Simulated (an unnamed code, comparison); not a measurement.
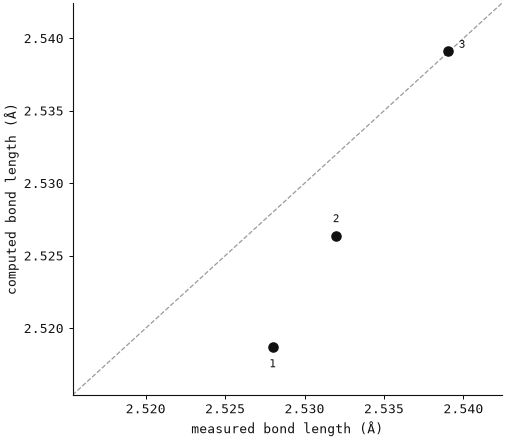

Figure. Comparison of calculated and measured values of the bond length for BaZrS₃, space group Pnma (No. 62). The dashed line marks perfect agreement. Points: 1 = Zr-S(c) no.1; 2 = Zr-S(d) no.2; 3 = Zr-S(d) no.3.

The measurement: single-crystal X-ray diffraction; bulk crystal.

The mean deviation, computed less measured, is −0.005 Å and the mean absolute deviation 0.005 Å. The largest miss is that of Zr-S(c) no.1: 2.519 computed against 2.528 Å measured. The values, computed (measured): Zr-S(c) no.1 2.519 (2.528); Zr-S(d) no.2 2.526 (2.532); Zr-S(d) no.3 2.539 (2.539).

Calculation (unnamed code): density functional and related methods for the ideal system with static nuclei, beside a published experiment.

- measurement temperature: 100 K
- method: PBEsol
- wave cutoff: 420 eV
- k mesh: 4x4x4

Notes kept with the whole set of runs made for this paper; some concern runs or levels that aren't shown here:
- Cells, moduli and phonons were computed without spin-orbit coupling.

Timing: 5 of the runs behind this (unnamed code; inputs of 20 atoms) needed 17 s to 2.7 min of wall time each (median 2.4 min), on 8 threads of Intel Xeon at 2.5 GHz (Skylake/Cascade Lake). The hosts were shared, and the unnamed code was a development build.
